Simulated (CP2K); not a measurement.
**A series of single points on SnSe**

System: SnSe (2 atoms in the cell).
Method: Kohn-Sham DFT of a periodic cell, PBE, GTH-PBE with UZH-TZVP basis, no spin polarisation (CP2K 2026.2).

The 6 runs differ only in the geometry, by an even scaling of the cell at fixed fractional positions. The structure derives from an entry of the Crystallography Open Database.

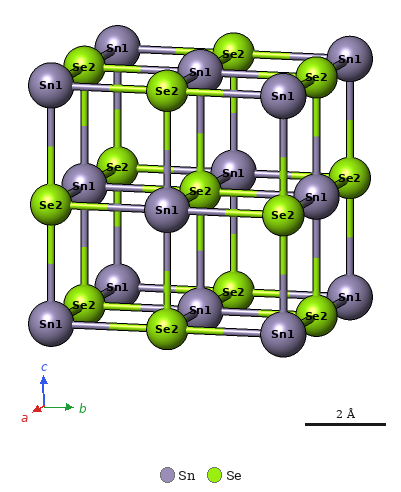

Figure 1. The structure of run 4 (ball-and-stick view of the cell 4 times as large as that of the calculation, set on its symmetry axes, seen slightly off an axis; atoms are numbered from 1 in the order of the input).

**Input of run 4**
```
&GLOBAL
  PROJECT snse_eos
  RUN_TYPE ENERGY_FORCE
  PRINT_LEVEL LOW
&END GLOBAL
&FORCE_EVAL
  METHOD QS
  STRESS_TENSOR ANALYTICAL
  &DFT
    BASIS_SET_FILE_NAME BASIS_MOLOPT_UZH
    POTENTIAL_FILE_NAME POTENTIAL_UZH
    WFN_RESTART_FILE_NAME previous-RESTART.kp
    &MGRID
      CUTOFF 450
      REL_CUTOFF 60
      NGRIDS 4
    &END MGRID
    &QS
      METHOD GPW
      EPS_DEFAULT 1.0E-10
    &END QS
    &KPOINTS
      SCHEME MONKHORST-PACK 8 8 8
      GAMMA_CENTERED T
      SYMMETRY T
      SYMMETRY_BACKEND SPGLIB
    &END KPOINTS
    &SCF
      SCF_GUESS RESTART
      EPS_SCF 1.0E-6
      MAX_SCF 100
      ADDED_MOS 10
      CHOLESKY OFF
      EPS_EIGVAL 1.0E-7
      &DIAGONALIZATION ON
        ALGORITHM STANDARD
      &END DIAGONALIZATION
      &MIXING ON
        METHOD BROYDEN_MIXING
        ALPHA 0.4
        BETA 1.5
        NBUFFER 8
      &END MIXING
      &SMEAR ON
        METHOD FERMI_DIRAC
        ELECTRONIC_TEMPERATURE [K] 580.226
      &END SMEAR
    &END SCF
    &XC
      &XC_FUNCTIONAL
        &GGA_X_PBE
        &END GGA_X_PBE
        &GGA_C_PBE
        &END GGA_C_PBE
      &END XC_FUNCTIONAL
    &END XC
    &PRINT
      &KPOINTS ON
      &END KPOINTS
      &MULLIKEN ON
      &END MULLIKEN
      &MO ON
        ENERGIES T
        OCCUPATION_NUMBERS T
        &EACH
          QS_SCF 0
        &END EACH
        ADD_LAST NUMERIC
      &END MO
    &END PRINT
  &END DFT
  &SUBSYS
    &CELL
      A 4.2849742590 0.0000000000 0.0000000000
      B 2.1424871295 3.7108965629 0.0000000000
      C 2.1424871295 1.2369655210 3.4986668318
      PERIODIC XYZ
    &END CELL
    &COORD
      Sn  0.0000000000 0.0000000000 0.0000000000
      Se  4.2849742590 2.4739310419 1.7493334159
    &END COORD
    &KIND Sn
      BASIS_SET TZVP-MOLOPT-PBE-GTH-q4
      POTENTIAL GTH-PBE-q4
    &END KIND
    &KIND Se
      BASIS_SET TZVP-MOLOPT-PBE-GTH-q6
      POTENTIAL GTH-PBE-q6
    &END KIND
    &PRINT
      &ATOMIC_COORDINATES ON
      &END ATOMIC_COORDINATES
      &CELL ON
      &END CELL
      &SYMMETRY ON
      &END SYMMETRY
    &END PRINT
  &END SUBSYS
  &PRINT
    &FORCES ON
    &END FORCES
    &STRESS_TENSOR ON
    &END STRESS_TENSOR
  &END PRINT
&END FORCE_EVAL
```

Command:
```bash
OMP_NUM_THREADS=1 cp2k.psmp -i snse_eos.inp -o snse_eos.out
```

Lattice vectors (Å) and fractional positions of run 4:
```
   4.284974    0.000000    0.000000
   2.142487    3.710897    0.000000
   2.142487    1.236966    3.498667
Sn  0.000000  0.000000  0.000000
Se  0.500000  0.500000  0.500000
```

Run 5 differs from it as follows:
```diff
-      A 4.2849742590 0.0000000000 0.0000000000
-      B 2.1424871295 3.7108965629 0.0000000000
-      C 2.1424871295 1.2369655210 3.4986668318
+      A 4.3127995468 0.0000000000 0.0000000000
+      B 2.1563997735 3.7349939690 0.0000000000
+      C 2.1563997735 1.2449979897 3.5213860842
-      Se  4.2849742590 2.4739310419 1.7493334159
+      Se  4.3127995469 2.4899959794 1.7606930421
```

**Results, with one run withheld**

```tsv
run	volume per atom (Å³)	free energy per atom, from the lowest run given (meV)	pressure (GPa)	gap on the mesh (eV)
1	25.635	37.90	5.43	0.77
2	26.180	21.92	3.99	0.74
3	26.725	10.58	2.70	0.67
4	27.816	0.00	0.49	0.50
5	28.362	?	?	?
6	28.907	2.99	−1.30	0.34
```

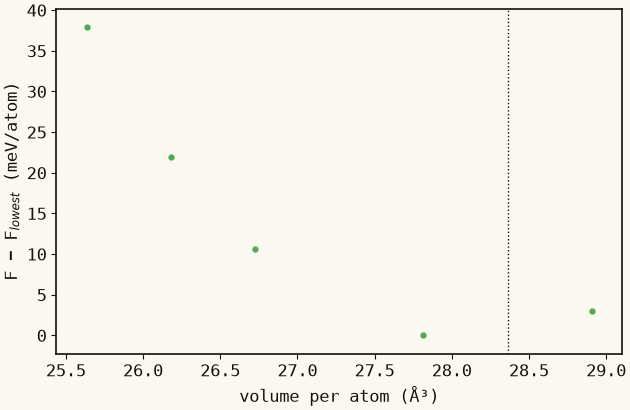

Figure 2. Free energy per atom of the runs given; the dotted line marks run 5.

Estimate the energy of run 5 from the others.

A cubic polynomial in V^(−2/3) (the Birch–Murnaghan form), fitted to the 5 runs given, misses them by under 0.01 meV per atom. With x = V^(−2/3) − 0.11108 Å⁻², it reads F = 6.3234 + 4717 x + 8.2993e+05 x² + 1.5569e+06 x³ (meV per atom). At run 5 it gives −0.03 meV per atom, and the run itself gives −0.03. The slope of the fit gives a pressure −dF/dV of −0.46 GPa there, and the run prints −0.45 GPa. The fit has its minimum at 28.091 Å³ per atom, where V d²F/dV² gives 48.5 GPa: the bulk modulus at this level, since symmetry fixes the shape and the positions. The gap on the mesh goes, without turning, from 0.77 eV in run 1 to 0.34 eV in run 6; run 5 has 0.42 eV. These are gaps of this functional on this mesh, which can miss the band edges; they aren't the measured gap.

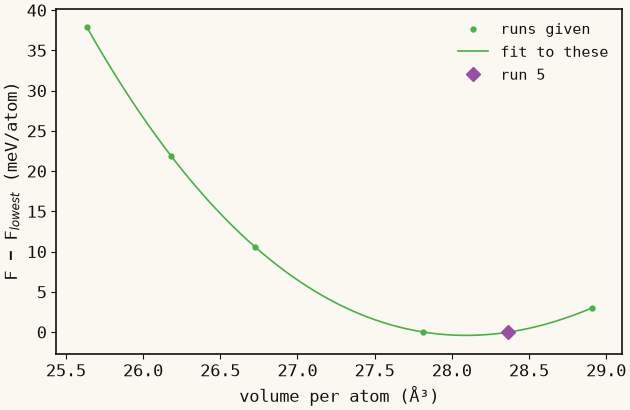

Figure 3. The fit and the withheld run.

**Some lines of the output (run 5)**
```
[...]
 CELL| Volume [angstrom^3]:                                            56.723474
 CELL_REF| Volume [angstrom^3]:                                        56.723474
                        Smear method:                                FERMI_DIRAC
  Step     Update method      Time    Convergence         Total energy    Change
  Fermi energy:                                                 0.16112591034745
  Total energy:                                               -12.95198362339625
  Total energy (extrapolated to T->0):                        -12.95198120642319
 MO| E(Fermi):            0.161126 a.u.          4.384459 eV
 MO| Band gap:            0.192817 a.u.          5.246813 eV
 MO| Band gap:            0.278361 a.u.          7.574582 eV
 MO| Band gap:            0.261839 a.u.          7.125013 eV
 MO| Band gap:            0.210520 a.u.          5.728535 eV
 MO| Band gap:            0.187739 a.u.          5.108628 eV
```

Time and hardware: 6 timed runs behind this (PBE single point; inputs of 2 atoms) took 17 to 25 s of wall time each (median 23 s), on one thread of Intel Xeon Platinum 8488C (Sapphire Rapids). The hosts were shared, so the times are rough.
